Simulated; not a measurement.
**SnS2: single-point calculation**

SnS2 (P-3m1, 12 atoms in the cell), computed with DFT r2SCAN, scalar-relativistic, plane waves, PAW, no spin polarisation.

The structure derives from an entry of the Crystallography Open Database. It belongs to a series of runs on one base structure; here: the host in the larger cell, on the changed cell's mesh. Figures and captions count atoms from 1; the log counts them from 0 in places.

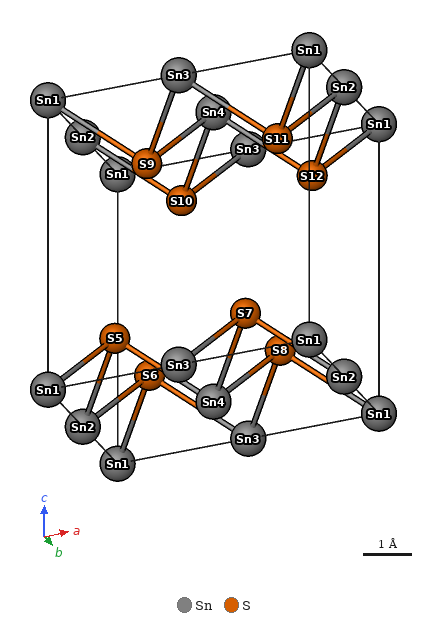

*The structure (ball-and-stick view of the cell of the calculation, seen at an oblique angle; atoms are numbered from 1 in the order of the input).*

Near neighbours in the crystal (not all of them lie inside the picture): Sn has 6 S at 2.58 Å; S has 3 Sn at 2.58 Å.

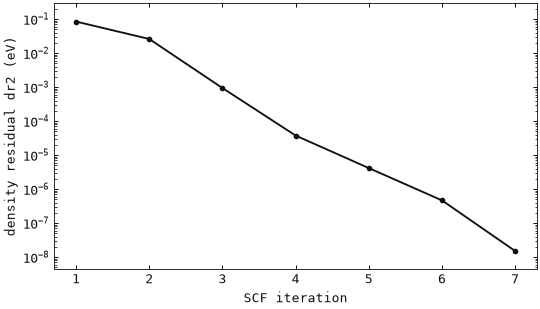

*Convergence of the self-consistent field: density residual dr2 against the SCF iteration.*

The residual falls at every step.

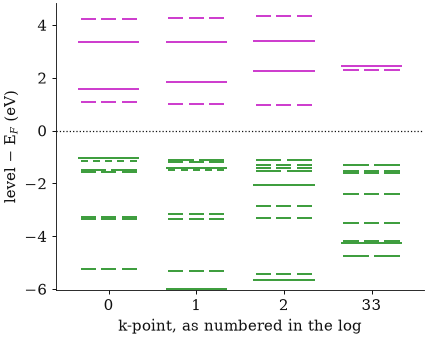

*Kohn–Sham levels near the Fermi level (dotted) at the few k-points that the log prints; levels within 0.02 eV of each other stand side by side.*

Among these points the highest filled and lowest empty levels are 1.99 eV apart; the gap on the full mesh, 1.90 eV, has an edge at a point that isn't printed.

The input and output of the run follow.

Input file:
```yaml
crystal:
  lattice:
    - [7.3500868259, 0.0, 0.0]
    - [-3.675043413, 6.3653619113, 0.0]
    - [0.0, 0.0, 6.2442099694]
  atoms:
    - { symbol: Sn, position: [0.0, 0.0, 0.0] }
    - { symbol: Sn, position: [0.0, 0.5, 0.0] }
    - { symbol: Sn, position: [0.5, 0.0, 0.0] }
    - { symbol: Sn, position: [0.5, 0.5, 0.0] }
    - { symbol: S, position: [0.1666666667, 0.3333333333, 0.2339530669] }
    - { symbol: S, position: [0.1666666667, 0.8333333333, 0.2339530669] }
    - { symbol: S, position: [0.6666666667, 0.3333333333, 0.2339530669] }
    - { symbol: S, position: [0.6666666667, 0.8333333333, 0.2339530669] }
    - { symbol: S, position: [0.3333333333, 0.1666666667, 0.7660469331] }
    - { symbol: S, position: [0.3333333333, 0.6666666667, 0.7660469331] }
    - { symbol: S, position: [0.8333333333, 0.1666666667, 0.7660469331] }
    - { symbol: S, position: [0.8333333333, 0.6666666667, 0.7660469331] }
basis:
  ecutwfc: 500
kpoints:
  mp_grid: { grid: [6, 6, 6] }
hamiltonian:
  xc: r2scan
scf:
  occupations: { method: gaussian, width: 0.1 }
output:
  forces: true
  stress: true
  eigenvalues: true
```

Launched with:
```bash
dft run input.yaml --threads 2 --pin off --max-ram 5120MiB --backend cpu --events-out ev --progress --plain --runs-dir out
```

The program's output:
```
Engine: dft, aarch64-unknown-linux-gnu
Pseudopotentials: kind: paw
Pseudopotential: Sn, paw, valence charge 14, recommended cutoff 500 eV (meta_gga), Sn.paw
Pseudopotential: S, paw, valence charge 6, recommended cutoff 500 eV (meta_gga), S.paw
Functional definition: r2SCAN
  parameter k0 = 0.174
  parameter k1 = 0.065
  parameter a1 = 4.9479
  exchange = r2scan_x(k0 = k0, k1 = k1, a1 = a1)
  correlation = r2scan_c
Crystal: 12 atoms, lattice volume = 292.141 Å³
Basis set: ecut = 500 eV, 7469 PW (Γ), exchange–correlation on 216×216×192 points (64 copies of the dense FFT grid, shifted against one another)
Bands: 64, of which v1, the nominal top of the filled ones, is band 52 counted from 1 (51 counted from 0)
Symmetry: 48 space group operations
Space group: P-3m1 (ITA 164), of the structure as read, at distance tolerance 6.6e-5 Å
k-points: 34 of 216
Non-local potential: Sn, projectors of the file, l = 0: 2, l = 1: 2, l = 2: 2, l = 3: 2
Non-local potential: S, projectors of the file, l = 0: 2, l = 1: 2, l = 2: 2
PAW form: soft (Blöchl's): semilocal exchange-correlation on the pseudo side does not see the compensation charge
PAW frozen core: Sn, regenerated for the run's functional (the file was generated under x = pbe(κ = 0.804, μ = 0.2195149727645171), c = pbe(β = 0.06672455060314922))
PAW frozen core: S, regenerated for the run's functional (the file was generated under x = pbe(κ = 0.804, μ = 0.2195149727645171), c = pbe(β = 0.06672455060314922))
PAW one-centre angular grid: Sn, 590 points (default); XC on 249 of its mesh's 2787 points in the sphere
PAW one-centre angular grid: S, 302 points (default); XC on 160 Gauss nodes
Initial density: superposition of atomic densities (neutral atoms: chi_scale 0, normalization atom), corrected by the library's trained network
Initial wavefunctions: pseudopotential atomic-orbital guess
Functional: x = r2scan, c = r2scan; τ floored in thin density (d = 2e-4 eV/Å³)
SCF iter   1: F=—  HF=-31406.887645 eV  |F-HF|=—  |Δ(HF+E_count)|=         —  Δρ=6.11e-3  dr2=8.49e-2  dr2_τ=6.64e-2  ethr=1.77e-3  ⟨swp⟩=7.9  Hψ=9581  notcnv=0  defer=26
preconditioner: auto → Resta (q_TF=auto, 2.297 Å⁻¹)  ε∞=2.8  [insulator: Δε(μ)=1.895 eV  Ē_g=16.316 eV  σ=0.100 eV  W_gap=1.00  n_scr=70 (ndim 8)  ℏωp=22.2 eV  f_vac=0.065  D(μ)=0.00/eV (n_scr^D=0)  ε∞_Penn≈2.8]
SCF iter   2: F=—  HF=-31406.994325 eV  |F-HF|=—  |Δ(HF+E_count)|=   1.07e-1  Δρ=3.37e-3  dr2=2.61e-2  dr2_τ=2.85e-4  ethr=8.17e-5  ⟨swp⟩=2.1  Hψ=3540  notcnv=0  defer=244
SCF iter   3: F=—  HF=-31406.991993 eV  |F-HF|=—  |Δ(HF+E_count)|=   2.33e-3  Δρ=5.50e-4  dr2=9.42e-4  dr2_τ=6.80e-5  ethr=2.51e-5  ⟨swp⟩=2.0  Hψ=2610  notcnv=0  defer=162
automatic band count: iteration 3 solves 61 bands in place of 64: the levels show a gap, and the empty bands left out lie too high to hold charge; the band table lists the bands solved (type scf.n_extra_bands for more)
SCF iter   4: F=—  HF=-31406.991699 eV  |F-HF|=—  |Δ(HF+E_count)|=   2.94e-4  Δρ=1.31e-4  dr2=3.77e-5  dr2_τ=5.38e-6  ethr=9.06e-7  ⟨swp⟩=2.0  Hψ=3673  notcnv=0  defer=162
SCF iter   5: F=—  HF=-31406.991834 eV  |F-HF|=—  |Δ(HF+E_count)|=   1.35e-4  Δρ=4.30e-5  dr2=4.16e-6  dr2_τ=8.99e-8  ethr=3.62e-8  ⟨swp⟩=2.0  Hψ=2721  notcnv=0  defer=162
SCF iter   6: F=—  HF=-31406.991838 eV  |F-HF|=—  |Δ(HF+E_count)|=   4.00e-6  Δρ=8.27e-6  dr2=4.66e-7  dr2_τ=1.24e-8  ethr=4.00e-9  ⟨swp⟩=2.0  Hψ=2970  notcnv=0  defer=162
SCF iter   7: F=-31406.991838 eV  HF=-31406.991838 eV  |F-HF|=3.85e-9  |Δ(HF+E_count)|=   2.16e-9  Δρ=1.95e-6  dr2=1.51e-8  dr2_τ=6.01e-10  ethr=9.62e-11  ⟨swp⟩=11.5  Hψ=9632  notcnv=0
SCF 1 converged in 7 iterations: F = -31406.991838 eV  dr2 = 1.51e-8
  greatest PAW one-centre occupation: 0.993 electrons in one spin orbital (limit 2), on the Sn atom at site 3 (counted from 0), in its partial waves of l = 2
SCF converged after 7 iterations
Free energy (F): -31406.991838 eV
Harris-Foulkes:  -31406.991838 eV  (|F-HF|=3.85e-9)
Internal energy: -31406.991838 eV  (E = F + TS)
E sigma→0 (E₀):  -31406.991838 eV
Fermi energy:    6.103342 eV
--- Per-component energies (eV) ---
  E_band       = -635.512915
  E_kinetic    = 1597.680788
  E_local      = -7164.628136  (includes V_loc(G=0)·N_el)
  E_nonlocal   = 104.451859
  E_hartree    = 3732.922935
  E_xc         = -2221.629909
  E_vxc        = -1159.746988  (∫ρ·V_xc dr)
  E_paw        = -21541.676154  (= ΣΔE_a)
  E_vpaw       = -1539.916056  (= ΣTr[D̂ρ^β])
  E_aug_tail   = 0.000006  (compensation charges beyond the density's cutoff)
  E_vtau       = 60.789849  (kinetic-family band-sum trace: ∫τ·v_τ [+ j·A + Jᵃ·Aᵃ] dr)
  E_ewald      = -5916.176372
  E_core_change = 2.063145  (= ΣΔE_core)
  E_smearing   = -0.000000  (= −TS)
  E_closure    = -0.000000  (closes the sum)
  Σ components = -31406.991838   (vs F -31406.991838, Δ=0.00e0)
--- Forces (eV/Å), atoms counted from 1 ---
  atom   1  Sn    -0.00000000     0.00000000     0.00000000
  atom   2  Sn     0.00000000     0.00000000     0.00000000
  atom   3  Sn     0.00000000    -0.00000000     0.00000000
  atom   4  Sn     0.00000000    -0.00000000     0.00000000
  atom   5  S      0.00000000     0.00000000     0.00285974
  atom   6  S      0.00000000     0.00000000     0.00285974
  atom   7  S      0.00000000     0.00000000     0.00285974
  atom   8  S      0.00000000     0.00000000     0.00285974
  atom   9  S     -0.00000000    -0.00000000    -0.00285974
  atom  10  S     -0.00000000    -0.00000000    -0.00285974
  atom  11  S     -0.00000000    -0.00000000    -0.00285974
  atom  12  S     -0.00000000    -0.00000000    -0.00285974
  max |Σ_I F_I| component: 2.54e-17 eV/Å
--- Stress (GPa, compression-positive) ---
       -0.042222      -0.000000      -0.000000
       -0.000000      -0.042222      -0.000000
       -0.000000      -0.000000       0.077405
  P = ⅓ Tr σ = -0.0023 GPa (-0.023 kbar)
--- Band table (eV; the first three rows and the last of 34) ---
  k-point 0: bands = ["-16.4113", "-16.4113", "-16.4113", "-16.3262", "-16.3262", "-16.2944", "-16.2944", "-16.2944", "-16.2878", "-16.2878", "-16.2878", "-16.2767", "-16.2527", "-16.2527", "-16.2215", "-16.2215", "-16.2215", "-16.2198", "-16.2198", "-16.2198", "-8.9035", "-7.0161", "-7.0161", "-7.0161", "-6.9435", "-6.3566", "-6.3566", "-6.3566", "-1.6171", "-1.6171", "-1.6171", "-0.0455", "0.8457", "0.8457", "0.8457", "2.7365", "2.7365", "2.7365", "2.8298", "2.8298", "2.8298", "4.5246", "4.5246", "4.5246", "4.6092", "4.6092", "4.9464", "4.9464", "4.9464", "4.9569", "4.9569", "5.0698", "7.1921", "7.1921", "7.1921", "7.6634", "9.4445", "10.3216", "10.3216", "10.3216", "11.0795"]
  k-point 1: bands = ["-16.4113", "-16.4113", "-16.4113", "-16.3262", "-16.3262", "-16.2944", "-16.2944", "-16.2944", "-16.2878", "-16.2878", "-16.2878", "-16.2767", "-16.2527", "-16.2527", "-16.2215", "-16.2215", "-16.2215", "-16.2198", "-16.2198", "-16.2198", "-8.8836", "-7.0047", "-7.0047", "-7.0047", "-6.9891", "-6.3652", "-6.3652", "-6.3652", "-1.6396", "-1.6396", "-1.6396", "0.1036", "0.7808", "0.7808", "0.7808", "2.7549", "2.7549", "2.7549", "2.9526", "2.9526", "2.9526", "4.5980", "4.5980", "4.6017", "4.6017", "4.6017", "4.6995", "4.9034", "4.9034", "4.9034", "4.9738", "4.9738", "7.1219", "7.1219", "7.1219", "7.9330", "9.4563", "10.3570", "10.3570", "10.3570", "11.0437"]
  k-point 2: bands = ["-16.4114", "-16.4114", "-16.4114", "-16.3262", "-16.3262", "-16.2944", "-16.2944", "-16.2944", "-16.2878", "-16.2878", "-16.2878", "-16.2767", "-16.2527", "-16.2527", "-16.2215", "-16.2215", "-16.2215", "-16.2198", "-16.2198", "-16.2198", "-8.8414", "-7.0814", "-6.9806", "-6.9806", "-6.9806", "-6.3837", "-6.3837", "-6.3837", "-1.6825", "-1.6825", "-1.6825", "0.4455", "0.6593", "0.6593", "0.6593", "2.7933", "2.7933", "2.7933", "3.2355", "3.2355", "3.2355", "4.0323", "4.5780", "4.5780", "4.6769", "4.6769", "4.6769", "4.8167", "4.8167", "4.8167", "5.0051", "5.0051", "7.0555", "7.0555", "7.0555", "8.3541", "9.4791", "10.4582", "10.4582", "10.4582", "10.9741"]
  k-point 33: bands = ["-16.3673", "-16.3673", "-16.3673", "-16.3537", "-16.3537", "-16.3091", "-16.3091", "-16.3091", "-16.2693", "-16.2693", "-16.2693", "-16.2563", "-16.2563", "-16.2563", "-16.2514", "-16.2514", "-16.2333", "-16.2333", "-16.2333", "-16.2271", "-7.9358", "-7.9358", "-7.9358", "-6.5594", "-6.5594", "-6.5594", "-6.4508", "-6.4508", "-1.8609", "-0.3926", "-0.3926", "-0.3926", "1.3649", "1.3649", "1.8274", "1.9125", "1.9125", "1.9125", "2.6103", "2.6103", "2.6103", "3.7030", "3.7030", "3.7030", "4.4864", "4.4864", "4.4864", "4.5681", "4.5681", "4.5681", "4.8191", "4.8191", "8.3987", "8.3987", "8.3987", "8.5516", "11.1407", "11.1407", "11.1407", "11.3998", "11.3998"]
```

Key numbers:

| quantity | value |
| --- | --- |
| outcome | converged |
| space group (tolerance 0.01 Å) | P-3m1 (164) |
| electrons treated | 104 |
| free energy | −31406.9918 eV |
| Fermi energy | 6.103 eV |
| gap on the k-point mesh | 1.90 eV |
| pressure | 0.00 GPa |
| largest force (length of the vector) | 0.003 eV/Å |
| hardware | 2 threads of Arm Neoverse V2, 24 GiB of memory available, shared host |
| wall time | 36 s (CPU time 72 s) |
| peak memory | 1.4 GiB |
